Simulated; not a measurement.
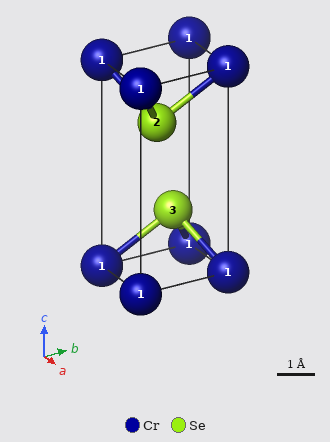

**Figure 1.** The structure (ball-and-stick view of the cell of the calculation, seen slightly off an axis; atoms are numbered from 1 in the order of the input). Near neighbours in the crystal (not all of them lie inside the picture): Cr has 6 Se at 2.49 Å; Se has 3 Cr at 2.49 Å.

CrSe₂: single-point calculation

The run: single-point calculation of CrSe₂ (P-3m1, 3 atoms in the cell). Method and program: DFT PBE+U+D3(BJ), scalar-relativistic, plane waves, PAW, Ueff = 3.7 eV on Cr d, spin-polarised.

The structure derives from a Materials Project entry. Figures and captions count atoms from 1; the log counts them from 0 in places.

## The input
```yaml
crystal:
  lattice:
    - [3.5280658036, 0.0, 0.0]
    - [-1.7640329018, 3.0553946121, 0.0]
    - [0.0, 0.0, 5.7730268628]
  atoms:
    - { symbol: Cr, position: [0.0, 0.0, 0.0], spin: 2.0 }
    - { symbol: Se, position: [0.66666667, 0.33333333, 0.75285101] }
    - { symbol: Se, position: [0.33333333, 0.66666667, 0.24714899] }
basis:
  ecutwfc: 420
  ecutrho_ratio: 4
kpoints:
  mp_grid: { grid: [5, 5, 3] }
hamiltonian:
  xc: pbe
  hubbard: { sites: [{ species: Cr, l: d, u_eff: 3.7 }] }
  dispersion: d3bj
scf:
  occupations: { method: gaussian, width: 0.05 }
output:
  forces: true
  stress: true
  eigenvalues: true
  populations: true
  hubbard: { sites: [{ species: Cr, l: d }] }
magnetization:
  spin_polarized: true
```

Machine: 4 threads of Arm Neoverse N1, 90 GiB of memory available, shared host.

Command:
```bash
dft run input.yaml --threads 4 --pin off --max-ram 10240MiB --backend cpu --events-out ev --progress --plain --runs-dir out
```

## Output
```
Cr: projections on atomic orbitals take those of the free atom [Ne] 3s2 3p6 3d5 4s1, of charge +0.00 (hamiltonian.pseudopotentials.projection_atoms); the dataset's partial waves leave at most 7.0e-7 of an orbital's norm unspanned inside its sphere
Se: projections on atomic orbitals take those of the free atom [Ar] 3d10 4s2 4p4, of charge +0.00 (hamiltonian.pseudopotentials.projection_atoms); the dataset's partial waves leave at most 2.3e-6 of an orbital's norm unspanned inside its sphere
Engine: dft, aarch64-unknown-linux-gnu
Pseudopotentials: kind: paw
Pseudopotential: Cr, paw, valence charge 14, recommended cutoff 420 eV (normal), Cr.paw
Pseudopotential: Se, paw, valence charge 16, recommended cutoff 420 eV (normal), Se.paw
Functional definition: PBE
  parameter kappa = 0.804
  parameter beta = 0.06672455060314922
  exchange = pbe_x(kappa = kappa, mu = beta*pi^2/3)
  correlation = pbe_c(beta = beta)
Crystal: 3 atoms, lattice volume = 62.231 Å³
Basis set: ecut = 420 eV, 1213 PW (Γ), exchange–correlation on 48×48×80 points (8 copies of the dense FFT grid, shifted against one another)
Bands: 29, of which v1, the nominal top of the filled ones, is band 23 counted from 1 (22 counted from 0)
Symmetry: 12 space group operations
Space group: P-3m1 (ITA 164), of the structure as read, at distance tolerance 4.0e-5 Å
Magnetic group: BNS 164.85 (UNI 1315), of the structure as read, at distance tolerance 4.0e-5 Å
k-points: 12 of 75
Non-local potential: Cr, projectors of the file, l = 0: 3, l = 1: 2, l = 2: 3, l = 3: 1
Non-local potential: Se, projectors of the file, l = 0: 2, l = 1: 2, l = 2: 3, l = 3: 1
PAW form: soft (Blöchl's): semilocal exchange-correlation on the pseudo side does not see the compensation charge
PAW one-centre angular grid: Cr, 590 points (default); XC on 64 Gauss nodes
PAW one-centre angular grid: Se, 590 points (default); XC on 64 Gauss nodes
Initial density: superposition of atomic densities (chi_scale 0.1, normalization cell, long waves kept (reshape's long-wave potential 0.06 eV rms))
Starting moments: Σ|m| = 2 μB on 1 of 3 sites
Initial wavefunctions: pseudopotential atomic-orbital guess
Functional: x = pbe(κ = 0.804, μ = 0.2195149727645171), c = pbe(β = 0.06672455060314922)
SCF iter   1: F=—  HF=-14315.394334 eV  |F-HF|=—  |Δ(HF+E_count)|=         —  Δρ=4.19e-2 (↑3.27e-2 ↓4.19e-2)  dr2=2.01e0  dr2_m=5.51e-1  M=2.347 μB ∫|m|=3.356 μB  β_m=1.00  ethr=3.10e-3  ⟨swp⟩=5.5  Hψ=2539  notcnv=0
preconditioner: auto → Resta (q_TF=auto, 2.594 Å⁻¹)  ε∞=6.3  [insulator: Δε(μ)=0.056 eV  Ē_g=8.675 eV  σ=0.050 eV  W_gap=0.57  n_scr=22 (ndim 8)  ℏωp=20.0 eV  f_vac=0.020  D(μ)=2.30/eV (n_scr^D=22)  ε∞_Penn≈6.3]
spin=Collinear: Resta preconditioning applied to the charge; magnetization (m = ρ↑ − ρ↓) channel mixes plain (no charge-response kernel on spin).
SCF iter   2: F=—  HF=-14315.652745 eV  |F-HF|=—  |Δ(HF+E_count)|=   2.58e-1  Δρ=1.85e-2 (↑1.63e-2 ↓1.85e-2)  dr2=1.04e0  dr2_m=5.27e-2  M=2.347 μB ∫|m|=3.850 μB  β_m=1.00  ethr=3.10e-3  ⟨swp⟩=2.0  Hψ=1003  notcnv=0  defer=35
SCF iter   3: F=—  HF=-14315.670177 eV  |F-HF|=—  |Δ(HF+E_count)|=   1.74e-2  Δρ=8.23e-3 (↑4.58e-3 ↓8.23e-3)  dr2=8.11e-2  dr2_m=5.65e-3  M=2.347 μB ∫|m|=4.010 μB  β_m=1.00  ethr=2.26e-3  ⟨swp⟩=2.2  Hψ=944  notcnv=0  defer=35
SCF iter   4: F=—  HF=-14315.854871 eV  |F-HF|=—  |Δ(HF+E_count)|=   1.85e-1  Δρ=4.83e-3 (↑4.04e-3 ↓4.83e-3)  dr2=2.02e-2  dr2_m=5.24e-3  M=2.386 μB ∫|m|=4.106 μB  β_m=1.00  ethr=1.76e-4  ⟨swp⟩=2.0  Hψ=940  notcnv=0  defer=34
SCF iter   5: F=—  HF=-14315.960674 eV  |F-HF|=—  |Δ(HF+E_count)|=   1.06e-1  Δρ=4.27e-3 (↑4.27e-3 ↓1.42e-3)  dr2=1.14e-2  dr2_m=3.69e-3  M=2.478 μB ∫|m|=4.137 μB  β_m=1.00  ethr=4.39e-5  ⟨swp⟩=2.0  Hψ=1333  notcnv=0  defer=34
SCF iter   6: F=—  HF=-14316.026108 eV  |F-HF|=—  |Δ(HF+E_count)|=   6.54e-2  Δρ=1.71e-3 (↑1.71e-3 ↓1.03e-3)  dr2=2.16e-3  dr2_m=6.27e-4  M=2.532 μB ∫|m|=4.125 μB  β_m=1.00  ethr=2.48e-5  ⟨swp⟩=2.6  Hψ=975  notcnv=0  defer=34
SCF iter   7: F=—  HF=-14316.066734 eV  |F-HF|=—  |Δ(HF+E_count)|=   4.06e-2  Δρ=8.33e-4 (↑8.33e-4 ↓8.20e-4)  dr2=3.51e-4  dr2_m=2.39e-4  M=2.573 μB ∫|m|=4.110 μB  β_m=0.30  ethr=4.69e-6  ⟨swp⟩=2.0  Hψ=1286  notcnv=0  defer=34
Mixer restart at iter 7: flushing history
spin-set hold released at iteration 7 (site moments contracting): the magnetisation degrees of freedom join the quasi-Newton model from the next iteration; the mixer history was flushed
SCF iter   8: F=—  HF=-14316.090429 eV  |F-HF|=—  |Δ(HF+E_count)|=   2.37e-2  Δρ=1.39e-3 (↑1.39e-3 ↓1.04e-3)  dr2=4.38e-4  dr2_m=7.05e-4  M=2.606 μB ∫|m|=4.107 μB  β_m=0.65  ethr=7.63e-7  ⟨swp⟩=2.0  Hψ=1204  notcnv=0  defer=34
SCF iter   9: F=—  HF=-14316.120081 eV  |F-HF|=—  |Δ(HF+E_count)|=   2.97e-2  Δρ=2.89e-3 (↑2.89e-3 ↓1.29e-3)  dr2=1.36e-2  dr2_m=3.80e-4  M=2.655 μB ∫|m|=4.082 μB  β_m=0.51  ethr=7.63e-7  ⟨swp⟩=2.3  Hψ=1327  notcnv=0  defer=34
SCF iter  10: F=—  HF=-14316.118283 eV  |F-HF|=—  |Δ(HF+E_count)|=   1.80e-3  Δρ=4.93e-4 (↑4.93e-4 ↓4.32e-4)  dr2=1.49e-4  dr2_m=9.44e-5  M=2.666 μB ∫|m|=4.094 μB  β_m=0.66  ethr=7.63e-7  ⟨swp⟩=2.0  Hψ=1379  notcnv=0  defer=34
SCF iter  11: F=—  HF=-14316.118384 eV  |F-HF|=—  |Δ(HF+E_count)|=   1.01e-4  Δρ=2.06e-4 (↑2.06e-4 ↓1.36e-4)  dr2=1.30e-5  dr2_m=1.31e-5  M=2.668 μB ∫|m|=4.091 μB  β_m=0.74  ethr=3.25e-7  ⟨swp⟩=1.9  Hψ=818  notcnv=0  defer=34
SCF iter  12: F=—  HF=-14316.118401 eV  |F-HF|=—  |Δ(HF+E_count)|=   1.66e-5  Δρ=5.49e-5 (↑4.13e-5 ↓5.49e-5)  dr2=1.32e-6  dr2_m=1.05e-6  M=2.669 μB ∫|m|=4.088 μB  β_m=0.87  ethr=2.82e-8  ⟨swp⟩=2.0  Hψ=925  notcnv=0  defer=34
SCF iter  13: F=—  HF=-14316.118404 eV  |F-HF|=—  |Δ(HF+E_count)|=   3.50e-6  Δρ=5.05e-5 (↑5.05e-5 ↓4.57e-6)  dr2=2.01e-6  dr2_m=3.60e-7  M=2.669 μB ∫|m|=4.086 μB  β_m=0.93  ethr=2.87e-9  ⟨swp⟩=2.2  Hψ=1130  notcnv=0  defer=34
iter 14 did not close the SCF: its close was put off for a magnetic moment that had not settled (scf_convergence_deferred on its scf_iter line)
SCF iter  14: F=-14316.118404 eV  HF=-14316.118404 eV  |F-HF|=7.15e-8  |Δ(HF+E_count)|=   1.44e-7  Δρ=1.23e-5 (↑1.23e-5 ↓3.57e-6)  dr2=6.82e-8  dr2_m=3.07e-8  M=2.669 μB ∫|m|=4.085 μB  β_m=0.84  ethr=2.17e-10  ⟨swp⟩=7.0  Hψ=3077  notcnv=0
SCF iter  15: F=-14316.118404 eV  HF=-14316.118404 eV  |F-HF|=6.11e-10  |Δ(HF+E_count)|=   4.23e-9  Δρ=2.20e-6 (↑1.52e-6 ↓2.20e-6)  dr2=2.60e-9  dr2_m=1.63e-9  M=2.669 μB ∫|m|=4.085 μB  ethr=1.48e-10  ⟨swp⟩=2.0  Hψ=2294  notcnv=0
WARN: dispersion: an atom stands within reach of a switch of its C6 between two reference coordination numbers of its element: through that C6 alone, e_disp changes by 0.025 eV or more while the distances to its neighbours run over a stretch of 0.05 Å that contains this geometry (sites counted from 0 in the run's list of atoms or, in a supercell that it derives, in that cell's: here a list of 3) — site 0 (Cr): coordination number 6.126 (about 5.94 to 6.31 with every neighbour 0.05 Å farther or nearer), switch near 6.223 between the references 1.827 (weight 1.00) and 10.619 (weight 0.00), e_disp changing by some 0.23 eV. This is how the published method behaves, and the energy and the forces stay consistent. Where you compare this geometry's total energy with another's, compare their components.e_disp too, and, where the geometries are yours to choose, keep both on one side of the switch, which a site's coordination number tells: a relaxation that ends in reach of it can search the other side under relax.adjacent_minimum: search, except where no move that the cell, the constraints and the symmetry allow carries the atom there
SCF 1 converged in 15 iterations: F = -14316.118404 eV  dr2 = 2.60e-9
  greatest PAW one-centre occupation: 1.000 electrons in one spin orbital (limit 2), on the Cr atom at site 0 (counted from 0), in its partial waves of l = 0
```

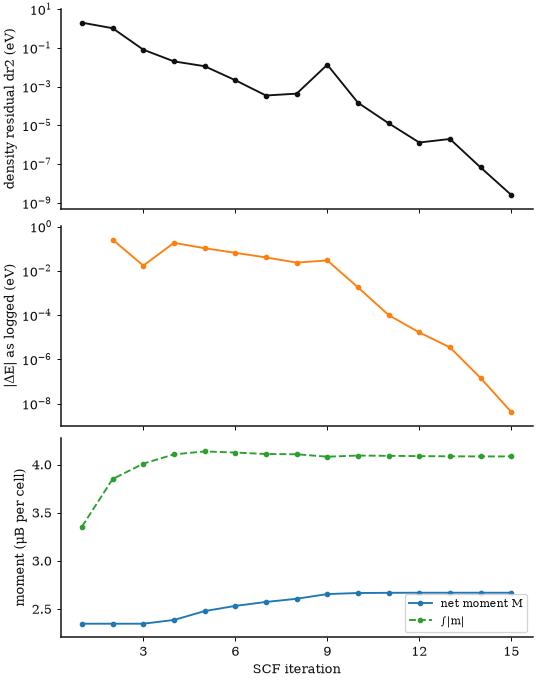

**Figure 2.** Convergence of the self-consistent field: density residual dr2, size of the energy change and magnetic moment against the SCF iteration. The residual comes down, with one marked jump up, by a factor of about 30, at step 9. The net moment goes from 2.3 to 2.7 μB per cell.

```
SCF converged after 15 iterations
Magnetization: 2.6693 μB (24.3347 up, 21.6653 down)
Absolute magnetization: 4.0520 μB (∫|ρ↑−ρ↓|, with the PAW one-centre terms)
Spin contamination: 0.4241 ħ² per cell (⟨S²⟩ above its minimum at these occupations)
Per-site moments (μB) at R_I (Å): [(3.008372746519082, 1.0258597686438078), (-0.24292323372235558, 1.0258597686438078), (-0.2429232337223562, 1.025859768643808)]
Free energy (F): -14316.118404 eV
Harris-Foulkes:  -14316.118404 eV  (|F-HF|=6.11e-10)
Internal energy: -14316.117083 eV  (E = F + TS)
E sigma→0 (E₀):  -14316.117744 eV
Entropy (-TS):   -0.001321 eV (-0.440 meV/atom)
Fermi energy:    9.286739 eV
--- Per-component energies (eV) ---
  E_band       = -984.411160
  E_kinetic    = 579.647515
  E_local      = -6645.384345  (includes V_loc(G=0)·N_el)
  E_nonlocal   = -1107.997429
  E_hartree    = 3186.762457
  E_xc         = -347.404509
  E_vxc        = -373.522815  (∫ρ·V_xc dr)
  E_hubbard    = 2.109888  (on-site DFT+U / exact-exchange correction)
  E_vhub       = -4.743236  (the Hubbard potential's part of the band-sum identity)
  E_paw        = -5020.902807  (= ΣΔE_a)
  E_vpaw       = 194.067115  (= ΣTr[D̂ρ^β])
  E_aug_tail   = -0.000833  (compensation charges beyond the density's cutoff)
  E_ewald      = -4961.617592
  E_disp       = -1.329430  (pairwise vdW)
  E_smearing   = -0.001321  (= −TS)
  E_closure    = 0.000000  (closes the sum)
  Σ components = -14316.118404   (vs F -14316.118404, Δ=0.00e0)
--- Forces (eV/Å), atoms counted from 1 ---
  atom   1  Cr     0.00000000     0.00000000     0.00000000
  atom   2  Se    -0.00000000    -0.00000000    -0.61818510
  atom   3  Se     0.00000000     0.00000000     0.61818510
  max |Σ_I F_I| component: 2.89e-19 eV/Å
--- Stress (GPa, compression-positive) ---
        2.152215       0.000000       0.000000
        0.000000       2.152215       0.000000
        0.000000       0.000000       2.007039
  P = ⅓ Tr σ = 2.1038 GPa (21.038 kbar)
--- Band table (eV; the first three rows and the last of 24) ---
  k-point 0 ↑: bands = ["-62.7935", "-37.6103", "-37.6103", "-37.6089", "-37.6089", "-37.5880", "-37.5880", "-37.5873", "-37.5873", "-37.5773", "-37.5768", "-34.1761", "-34.1483", "-34.1483", "-4.2962", "-2.5438", "3.8239", "6.0374", "6.0374", "7.3194", "7.3194", "7.6793", "10.4405", "10.4405", "10.5944", "12.3374", "12.3374", "15.3707", "15.8419"]
  k-point 1 ↑: bands = ["-62.7939", "-37.6104", "-37.6104", "-37.6088", "-37.6088", "-37.5878", "-37.5878", "-37.5875", "-37.5875", "-37.5772", "-37.5769", "-34.1761", "-34.1483", "-34.1483", "-4.0537", "-2.9741", "4.6173", "6.0545", "6.0545", "7.3169", "7.3169", "7.6662", "9.2053", "10.2737", "10.2737", "12.5805", "12.5805", "15.6821", "17.1330"]
  k-point 2 ↑: bands = ["-62.7926", "-37.6098", "-37.6096", "-37.6092", "-37.6082", "-37.5888", "-37.5888", "-37.5870", "-37.5868", "-37.5769", "-37.5765", "-34.1738", "-34.1582", "-34.1505", "-3.8681", "-2.4218", "4.3710", "5.4912", "6.3601", "6.8663", "7.0139", "7.4688", "8.8915", "9.8604", "9.8707", "11.8349", "12.3259", "16.5749", "17.4802"]
  k-point 11 ↓: bands = ["-59.5446", "-37.6570", "-37.6562", "-37.6556", "-37.6555", "-37.6354", "-37.6351", "-37.6347", "-37.6341", "-37.6231", "-37.6230", "-30.9858", "-30.9737", "-30.9593", "-2.6574", "-2.5461", "5.0132", "5.5019", "6.6638", "7.2734", "8.0390", "8.3617", "13.0001", "13.4484", "13.7870", "13.9936", "14.3469", "16.5068", "17.7812"]
Occupation matrices written to [file]
--- Löwdin populations: 3 sites ---
  site symbol       q [e]    m [muB]
     0     Cr     13.3561     3.4244
     1     Se     16.2442    -0.3927
     2     Se     16.2442    -0.3927
  spilling = 0.003379 (of n_electrons = 46.000000)
--- Occupation matrices: 1 shell (run DFT+U table (all-electron-ortho-atomic); ε = 3.14e-3) ---
  Cr0 d_3D: site group D3d (-3m)
  Cr0 d_3D up     Tr n = 4.1065  λ = 0.595 0.595 0.972 0.972 0.972  [2× xz 0.34 (Eg 1.00) Eg(1.00) | 3× z2 0.33 (T2g 1.00) Eg(0.67)]
  Cr0 d_3D dn     Tr n = 0.7383  λ = 0.063 0.063 0.066 0.273 0.273  [3× z2 0.33 (T2g 1.00) Eg(0.67) | 2× xz 0.33 (Eg 1.00) Eg(1.00)]
  Tr n, λ and their labels are of the run-group-symmetrised matrices; stabiliser: 12 of 24 elements of G0×{1,Θ} (closed), max defect 3.0e-15 at τ = 6.7e-4
```

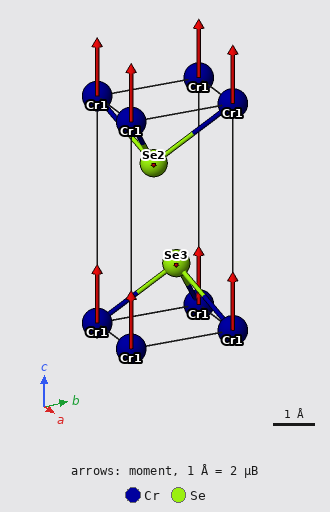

**Figure 3.** Magnetic moments of the sites as red arrows (ball-and-stick view of the cell of the calculation, seen slightly off an axis; atoms are numbered from 1 in the order of the input); small moments hardly show. The run is collinear, so the axis drawn is arbitrary. Site moments: Cr1 (3.01 μB); Se2, Se3 (−0.24 μB). They are counted near the atoms and needn't add up to the moment of the cell.

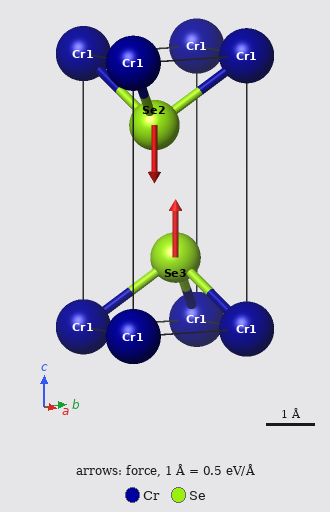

**Figure 4.** Forces on the atoms as red arrows (ball-and-stick view of the cell of the calculation, seen at an oblique angle; atoms are numbered from 1 in the order of the input). The largest act on Se2, Se3 (0.62 eV/Å). The geometry is not a stationary point of this energy.

## Summary

- outcome: converged
- space group (tolerance 0.01 Å): P-3m1 (164)
- electrons treated: 46
- free energy: −14316.1184 eV
- Fermi energy: 9.287 eV
- gap on the k-point mesh: none (metallic)
- net moment of the cell: 2.67 μB
- integrated absolute moment: 4.05 μB
- pressure: 2.10 GPa
- largest force (length of the vector): 0.618 eV/Å
- wall time: 3.3 s (CPU time 10 s)
- peak memory: 0.39 GiB
